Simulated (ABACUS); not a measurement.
## Single-point calculation at one volume of an equation of state, with input and output: Al2O3 (part 2 of 2)

Continued. System: Al2O3 (5 atoms in the cell). Method: Kohn-Sham DFT of a periodic cell, PBEsol, GBRV ultrasoft 1.5 PBEsol, no spin polarisation (ABACUS 3.10.1); cutoff 544.23 eV, 8×8×3 k-mesh, fermi-dirac of 0.05 eV. The structure derives from a Materials Project entry. It belongs to a series of runs on one base structure; here: volume scaled by 1.02.

Geometry of the input (Å; fractional positions):
```
3.0375  0.0000  0.0000
-1.5187  2.6305  0.0000
0.0000  0.0000  7.6248
Al 0.0000  0.0000  0.7220
Al 0.0000  0.0000  0.2780
O  0.0000  0.0000  0.5000
O  0.6667  0.3333  0.8005
O  0.3333  0.6667  0.1995
```

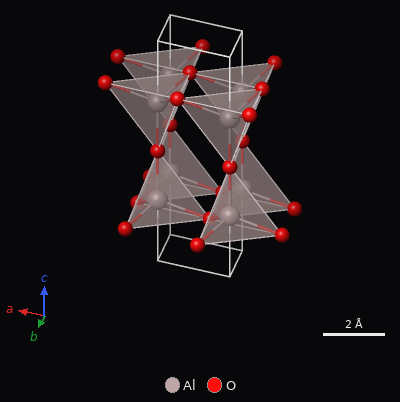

*The structure as given in the input (polyhedral view of the cell of the calculation, seen at an oblique angle; polyhedra are completed across the faces of the cell). An atom can appear more than once, as a periodic image.*

**What the program printed, continued**
```
----------------------------------------------------------
     Energy           Rydberg                 eV
----------------------------------------------------------
 E_KohnSham     -110.4323032981      -1502.5085681178
 E_Harris       -117.7047479327      -1601.4552535383
 E_Fermi        0.4972706919         6.7657148583
----------------------------------------------------------

 PW ALGORITHM --------------- ION=   1  ELEC=   3--------------------------------

 Density error is 0.0127244796541
                          Error Threshold = 0.00330737409676
----------------------------------------------------------
     Energy           Rydberg                 eV
----------------------------------------------------------
 E_KohnSham     -110.5842052350      -1504.5752999974
 E_Harris       -109.9513937335      -1495.9654578172
 E_Fermi        0.4068544491         5.5355387639
----------------------------------------------------------

 PW ALGORITHM --------------- ION=   1  ELEC=   4--------------------------------

 Density error is 0.000913638036634
                          Error Threshold = 5.30186652255e-05
----------------------------------------------------------
     Energy           Rydberg                 eV
----------------------------------------------------------
 E_KohnSham     -110.5865625337      -1504.6073726912
 E_Harris       -110.6102754662      -1504.9300036896
 E_Fermi        0.4267205128         5.8058304275
----------------------------------------------------------

 PW ALGORITHM --------------- ION=   1  ELEC=   5--------------------------------

 Density error is 0.000120193400658
                          Error Threshold = 3.80682515264e-06
----------------------------------------------------------
     Energy           Rydberg                 eV
----------------------------------------------------------
 E_KohnSham     -110.5867093342      -1504.6093700154
 E_Harris       -110.5858316047      -1504.5974278927
 E_Fermi        0.4182960677         5.6912099719
----------------------------------------------------------

 PW ALGORITHM --------------- ION=   1  ELEC=   6--------------------------------

 Density error is 2.77576878223e-05
                          Error Threshold = 5.00805836075e-07
----------------------------------------------------------
     Energy           Rydberg                 eV
----------------------------------------------------------
 E_KohnSham     -110.5867228237      -1504.6095535489
 E_Harris       -110.5719493839      -1504.4085505884
 E_Fermi        0.4261724729         5.7983739627
----------------------------------------------------------

 PW ALGORITHM --------------- ION=   1  ELEC=   7--------------------------------

 Density error is 8.91896501627e-07
                          Error Threshold = 1.15657032593e-07
----------------------------------------------------------
     Energy           Rydberg                 eV
----------------------------------------------------------
 E_KohnSham     -110.5867264887      -1504.6096034140
 E_Harris       -110.5866323022      -1504.6083219404
 E_Fermi        0.4264932413         5.8027382406
----------------------------------------------------------

 PW ALGORITHM --------------- ION=   1  ELEC=   8--------------------------------

 Density error is 1.04576837776e-07
                          Error Threshold = 3.71623542345e-09
----------------------------------------------------------
     Energy           Rydberg                 eV
----------------------------------------------------------
 E_KohnSham     -110.5867266915      -1504.6096061733
 E_Harris       -110.5851828604      -1504.5886012730
 E_Fermi        0.4264988958         5.8028151739
----------------------------------------------------------

 PW ALGORITHM --------------- ION=   1  ELEC=   9--------------------------------

 Density error is 7.05895492536e-09
                          Error Threshold = 4.35736824067e-10
----------------------------------------------------------
     Energy           Rydberg                 eV
----------------------------------------------------------
 E_KohnSham     -110.5867267009      -1504.6096063006
 E_KS(sigma->0) -110.5867267009      -1504.6096063005
 E_Harris       -110.5863188255      -1504.6040568721
 E_band         -4.7228002255        -64.2569935827
 E_one_elec     -44.8861231844       -610.7070364383
 E_Hartree      36.2697579311        493.4753729430
 E_xc           -30.4722667798       -414.5964591819
 E_Ewald        -71.4980946676       -972.7814836233
 E_entropy(-TS) -0.0000000000        -0.0000000001
 E_descf        0.0000000000         0.0000000000
 E_exx          0.0000000000         0.0000000000
 E_Fermi        0.4265078394         5.8029368574
----------------------------------------------------------

 charge density convergence is achieved
 final etot is -1504.6096063 eV
 EFERMI = 5.8029368574 eV

 STATE ENERGY(eV) AND OCCUPATIONS    NSPIN == 1
 1/7 kpoint (Cartesian) = 0.0000 0.0000 0.0000 (1763 pws)
       1       -14.7606      0.0104167
       2       -14.5678      0.0104167
       3       -12.0431      0.0104167
       4       -1.20241      0.0104167
       5       0.234244      0.0104167
       6       0.998127      0.0104167
       7       0.998127      0.0104167
       8        1.01053      0.0104167
       9        1.01053      0.0104167
      10        2.36650      0.0104167
      11        4.66524      0.0104167
      12        4.66524      0.0104167
      13        6.74393    6.98873e-11
      14        8.71055    5.78728e-28
      15        11.7911    1.01156e-54
      16        14.9257    6.00769e-82

 2/7 kpoint (Cartesian) = -0.041153 0.023760 0.0000 (1764 pws)
       1       -14.6416      0.0625000
       2       -14.4628      0.0625000
       3       -11.9822      0.0625000
       4       -1.16409      0.0625000
       5       0.243374      0.0625000
       6       0.449418      0.0625000
       7       0.522072      0.0625000
       8       0.879421      0.0625000
       9       0.922634      0.0625000
      10        2.37879      0.0625000
      11        4.19913      0.0625000
      12        4.59428      0.0625000
      13        7.58872    1.92643e-17
      14        9.26559    5.24358e-32
      15        11.8237    3.16539e-54
      16        14.1761    1.16710e-74

 3/7 kpoint (Cartesian) = -0.082305 0.047519 0.0000 (1762 pws)
       1       -14.3335      0.0625000
       2       -14.1965      0.0625000
       3       -11.8344      0.0625000
       4       -1.47160      0.0625000
       5      -0.882277      0.0625000
       6      0.0549512      0.0625000
       7       0.551280      0.0625000
       8       0.625443      0.0625000
       9       0.703100      0.0625000
      10        2.27082      0.0625000
      11        3.44679      0.0625000
      12        4.42586      0.0625000
      13        9.10918    1.19729e-30
      14        9.99213    2.56465e-38
      15        11.7781    7.87059e-54
      16        13.2006    3.47134e-66

 4/7 kpoint (Cartesian) = -0.12346 0.071279 0.0000 (1762 pws)
       1       -13.9855      0.0625000
       2       -13.9120      0.0625000
       3       -11.6886      0.0625000
       4       -2.23575      0.0625000
       5       -1.91361      0.0625000
       6       0.248347      0.0625000
       7       0.392776      0.0625000
       8       0.493366      0.0625000
       9       0.811268      0.0625000
      10        1.94532      0.0625000
      11        3.01300      0.0625000
      12        4.26183      0.0625000
      13        9.43837    1.65553e-33
      14        10.4069    6.40668e-42
      15        12.1930    1.96176e-57
      16        12.9293    7.88575e-64

 5/7 kpoint (Cartesian) = 0.16461 0.28511 0.0000 (1764 pws)
       1       -13.8147      0.0312500
       2       -13.7995      0.0312500
       3       -11.6302      0.0312500
       4       -2.58032      0.0312500
       5       -2.31099      0.0312500
       6       0.301195      0.0312500
       7       0.323148      0.0312500
       8       0.409688      0.0312500
       9        1.14020      0.0312500
      10        1.59447      0.0312500
      11        2.93341      0.0312500
      12        4.19521      0.0312500
      13        9.10565    6.42491e-31
      14        10.6630    1.90819e-44
      15        12.5643    5.83702e-61
      16        13.3192    1.62041e-67

 6/7 kpoint (Cartesian) = -0.041153 0.071279 0.0000 (1754 pws)
       1       -14.4275      0.0625000
       2       -14.2766      0.0625000
       3       -11.8776      0.0625000
       4       -1.28378      0.0625000
       5      -0.484813      0.0625000
       6       0.130428      0.0625000
       7       0.441382      0.0625000
       8       0.664170      0.0625000
       9       0.668005      0.0625000
      10        2.32681      0.0625000
      11        3.68474      0.0625000
      12        4.41439      0.0625000
      13        8.74841    1.62850e-27
      14        10.0051    1.97773e-38
      15        11.6905    4.54514e-53
      16        13.4718    1.53043e-68

[... levels at 1 further k points ...]

------------------------------------------------------------------------------------------
 TOTAL-FORCE (eV/Angstrom)
------------------------------------------------------------------------------------------
                       Al1         0.0000000000         0.0000000000        -0.2799633106
                       Al2         0.0000000000         0.0000000000         0.2799633106
                        O1         0.0000000000         0.0000000000         0.0000000000
                        O2         0.0000000000         0.0000000000        -0.3119509709
                        O3         0.0000000000         0.0000000000         0.3119509709
------------------------------------------------------------------------------------------

----------------------------------------------------------------
 TOTAL-STRESS (KBAR)
----------------------------------------------------------------
       -62.8320576666         0.0000000012        -0.0000000000
         0.0000000012       -62.8320576637         0.0000000000
        -0.0000000000         0.0000000000       -57.0278717960
----------------------------------------------------------------
 TOTAL-PRESSURE: -60.897329 KBAR

 --------------------------------------------
 !FINAL_ETOT_IS -1504.6096063005736596 eV
 --------------------------------------------
```

**Standard output**
```
ABACUS v3.10.1

               Atomic-orbital Based Ab-initio Computation at UStc

 dft_functional readin is: pbesol
 dft_functional in pseudopot file is: PBEsol
 Please make sure this is what you need
 dft_functional readin is: pbesol
 dft_functional in pseudopot file is: PBEsol
 Please make sure this is what you need
 UNIFORM GRID DIM        : 24 * 24 * 60
 UNIFORM GRID DIM(BIG)   : 36 * 36 * 90
 UNIFORM GRID DIM(DENSE) : 36 * 36 * 90
 ---------------------------------------------------------
 Self-consistent calculations for electrons
 ---------------------------------------------------------
 SPIN    KPOINTS         PROCESSORS  THREADS
 1       25              4           4
 ---------------------------------------------------------
 Use plane wave basis
 ---------------------------------------------------------
 ELEMENT NATOM       XC
 Al      2
 O       3
 ---------------------------------------------------------
 Initial plane wave basis and FFT box
 ---------------------------------------------------------
 -------------------------------------------
 SELF-CONSISTENT :
 -------------------------------------------
 START CHARGE      : atomic
 ITER       ETOT/eV          EDIFF/eV         DRHO
 DA1     -1.49794922e+03   0.00000000e+00   1.2875e+00
 DA2     -1.50250857e+03  -4.55935186e+00   7.9377e-01
 DA3     -1.50457530e+03  -2.06673188e+00   1.2724e-02
 DA4     -1.50460737e+03  -3.20726938e-02   9.1364e-04
 DA5     -1.50460937e+03  -1.99732418e-03   1.2019e-04
 DA6     -1.50460955e+03  -1.83533505e-04   2.7758e-05
 DA7     -1.50460960e+03  -4.98650993e-05   8.9190e-07
 DA8     -1.50460961e+03  -2.75936349e-06   1.0458e-07
 DA9     -1.50460961e+03  -1.27248126e-07   7.0590e-09
----------------------------------------------------------------
 TOTAL-STRESS (KBAR)
----------------------------------------------------------------
       -62.8320576666         0.0000000012        -0.0000000000
         0.0000000012       -62.8320576637         0.0000000000
        -0.0000000000         0.0000000000       -57.0278717960
----------------------------------------------------------------
 TOTAL-PRESSURE: -60.897329 KBAR
```

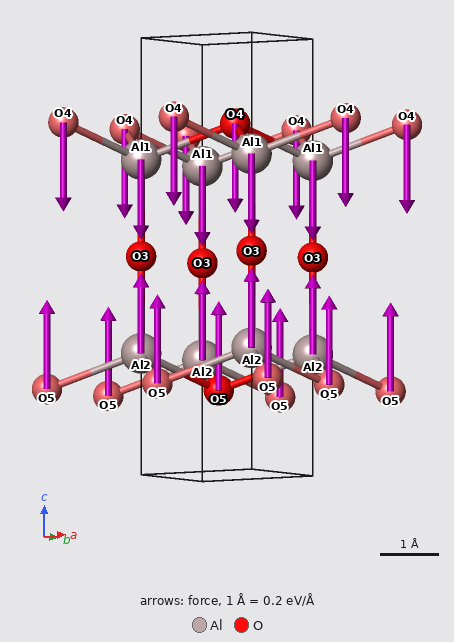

*Forces on the atoms as pink arrows (ball-and-stick view of the cell of the calculation, seen at an oblique angle; neighbours outside the cell are drawn fainter; atoms are numbered from 1 in the order of the input).*

The largest act on O4, O5 (0.31 eV/Å); Al1, Al2 (0.28 eV/Å). The geometry is not a stationary point of this energy.

**Results in brief**

```json
{"quantity": "outcome", "value": "converged"}
{"quantity": "space group (tolerance 0.01 Å)", "value": "P-3m1 (164)"}
{"quantity": "electrons treated", "value": "24"}
{"quantity": "free energy", "value": "−1504.6096 eV"}
{"quantity": "Fermi energy", "value": "5.803 eV"}
{"quantity": "gap on the k-point mesh", "value": "2.08 eV"}
{"quantity": "pressure", "value": "−6.09 GPa"}
{"quantity": "largest force (length of the vector)", "value": "0.312 eV/Å"}
```

**Notes**

The cell is under a tension of 6.1 GPa at this level, so it is not at its volume of zero pressure.

Hardware: 4 MPI ranks of AMD EPYC 7R43 (Zen 3). The host was shared with other jobs.
